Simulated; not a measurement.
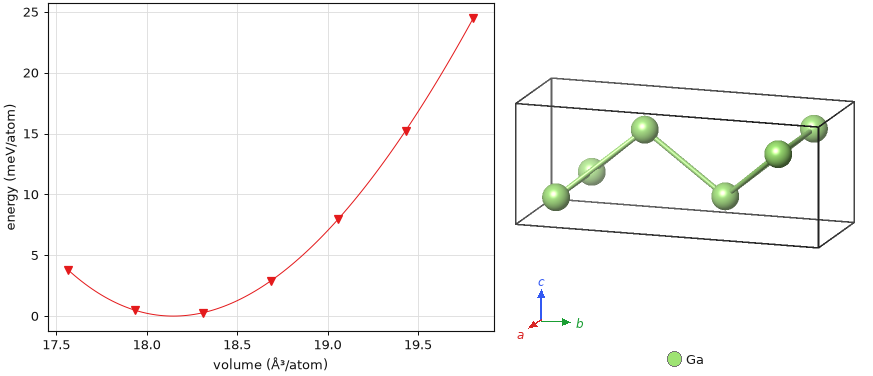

The figure shows the energy against volume for Ga, space group Cmcm (No. 63). The conventional cell is drawn beside the plot.

Starting cell:
```cif
data_structure
_symmetry_space_group_name_H-M 'P 1'
_symmetry_Int_Tables_number 1
_cell_length_a 4.3159
_cell_length_b 4.3159
_cell_length_c 3.1700
_cell_angle_alpha 90.000
_cell_angle_beta 90.000
_cell_angle_gamma 140.737
_cell_volume 37.37
loop_
_atom_site_label
_atom_site_type_symbol
_atom_site_fract_x
_atom_site_fract_y
_atom_site_fract_z
_atom_site_occupancy
Ga1 Ga 0.13300 0.86700 0.75000 1
Ga2 Ga 0.86700 0.13300 0.25000 1
```

Computed with an electronic-structure code: plane-wave DFT, no spin polarisation; energies at scaled volumes of the given cell, shape and fractions fixed, counted from the fit's minimum, third-order Birch-Murnaghan fit. Level: r2SCAN.

k mesh 10×10×8; occupations Fermi–Dirac; smearing width 0.05 eV; potentials built-in PAW; wave cutoff 500 eV; density cutoff 2000 eV.

This calculation gives: equilibrium volume 18.15 Å³/atom and bulk modulus 61.3 GPa.

Now the level changes from r2SCAN to HSE06. The second calculation uses wave cutoff 420.0 eV and k mesh 6×6×6. What happens?

The equilibrium volume rises from 18.15 to 18.68 Å³/atom (+2.9 %) and the bulk modulus falls from 61.3 to 52.9 GPa (−14 %).

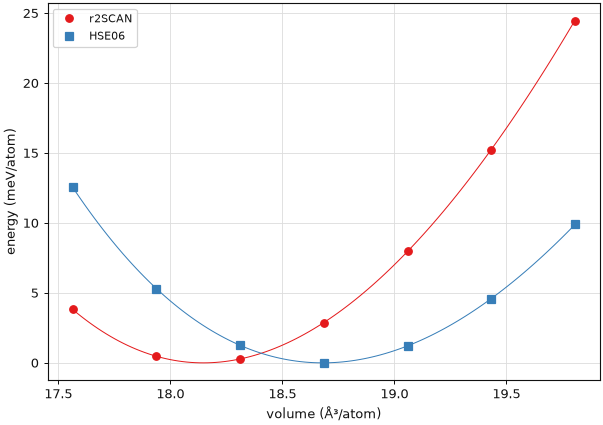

The two results together.

For r2SCAN, limits of the calculation: the atomic fractions, and in a volume scan the shape, are frozen while scaling, which makes layered, chain and framework solids too stiff.

For HSE06, limits of the calculation: coarse k mesh; the atomic fractions, and in a volume scan the shape, are frozen while scaling, which makes layered, chain and framework solids too stiff.

V0 and the bulk modulus come from third-order Birch–Murnaghan fits.

Wall-clock times with 2 atoms in the input: r2SCAN single point (7 runs), 7.8 to 15 s each on one thread; HSE06 single point (7 runs), 17 to 28 s each on one NVIDIA H100 GPU, with 2 threads; r2SCAN equation of state, 78 s on one thread; HSE06 equation of state, 2.5 min on 2 threads. They ran on 1 to 2 threads of AMD EPYC 7R13 (Zen 3) or Intel Xeon at 2.3 GHz, plus one NVIDIA H100 GPU for 7 of the runs. The times give a sense of scale, and aren't a controlled comparison. The hosts were shared, and the program was a development build.
